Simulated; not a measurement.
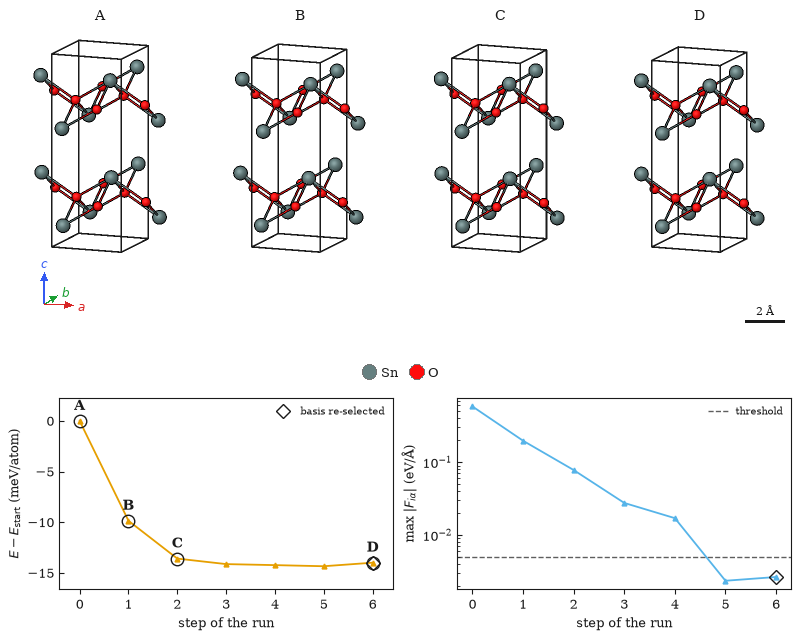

Frames of a relaxation of a crystal of SnO (set up in Cmce), marked on the history of the run. A ball-and-stick model of the cell of the calculation, seen slightly off an axis.

Computed with DFT r2SCAN, scalar-relativistic, plane waves, PAW.

Input
```yaml
crystal:
  lattice:
    - [2.736912, -2.737796, 0.0]
    - [2.736912, 2.737796, 0.0]
    - [0.0, 0.0, 10.22196]
  atoms:
    - { symbol: Sn, position: [0.736547, 0.263453, 0.863858] }
    - { symbol: Sn, position: [0.263453, 0.736547, 0.136142] }
    - { symbol: Sn, position: [0.763453, 0.236547, 0.363858] }
    - { symbol: Sn, position: [0.236547, 0.763453, 0.636142] }
    - { symbol: O, position: [0.261944, 0.238056, 0.25] }
    - { symbol: O, position: [0.738056, 0.761944, 0.75] }
    - { symbol: O, position: [0.238056, 0.261944, 0.75] }
    - { symbol: O, position: [0.761944, 0.738056, 0.25] }
basis:
  ecutwfc: 500
kpoints:
  mp_grid: { grid: [8, 8, 4] }
hamiltonian:
  xc: r2scan
scf:
  occupations: { method: gaussian, width: 0.02 }
output:
  forces: true
  stress: true
  eigenvalues: true
relax:
  adjacent_minimum: "off"
  f_tol: 0.005
  max_steps: 80
  cell: { stress_tol: 0.05 }
```

Command:
```bash
dft run input.yaml --threads 2 --pin off --max-ram 5120MiB --backend cpu --events-out ev --progress --plain --runs-dir out
```

> What happens along the run?

The energy falls by 14.0 meV per atom in 5 accepted moves (6 points after the start). Largest force component: 0.58 eV/Å at the start, 0.0027 eV/Å at the end. The pressure goes from −4.16 to 0.01 GPa. The SCF was repeated once at an unchanged geometry on a basis and grid sized afresh for the cell, which shifted the energy by 0.3 meV per atom at most. The largest moves relative to the cell, 0.076 Å, are those of Sn1, Sn2, Sn3 and Sn4. Sn4 goes roughly along [3 −3 −1]. By element the largest moves are Sn 0.076 Å, O 0.065 Å. Cell: a = b 3.871 → 3.808 Å (−1.6 %), c 10.222 → 9.881 Å (−3.3 %). Volume −6.5 %. Some distances before and after: Sn1–O6 2.264 → 2.223 Å. The space group (tolerance 0.01 Å) goes from Cmce (No. 64) to P4/nmm (No. 129). Energy changes below include the shifts from bases selected anew. From step 0 to 1: Sn and O atoms move most (0.19 Å), volume −5.3 %, energy −9.8 meV per atom. From step 1 to 2: Sn and O atoms move most (0.16 Å), volume −0.5 %, energy −3.7 meV per atom. From step 2 to 6: Sn atoms move most (0.04 Å), volume −0.8 %, energy −0.4 meV per atom.

```
step  E − E(0), meV/atom  largest force component, eV/Å  pressure, GPa  volume, Å³/atom                      note
   0                0.00                         0.5808          -4.16           19.149                          
   1               -9.85                         0.1968           0.69           18.140                          
   2              -13.58                         0.0781           0.34           18.056                          
   3              -14.12                         0.0276          -0.17           18.063                          
   4              -14.22                         0.0171          -0.02           17.990                          
   5              -14.33                         0.0024           0.00           17.907                          
   6              -13.98                         0.0027           0.01           17.907  same geometry, new basis
```

Limits of the set-up: without a dispersion correction the spacing of layers or molecules that only dispersion holds together is unreliable.

Time and hardware: a run of the r2SCAN cell relaxation behind this (8 atoms in its input) took 3.6 min of wall time on 2 threads of Arm Neoverse V1, with a peak memory of 0.96 GiB. The host was shared with other jobs. The program was a development build.
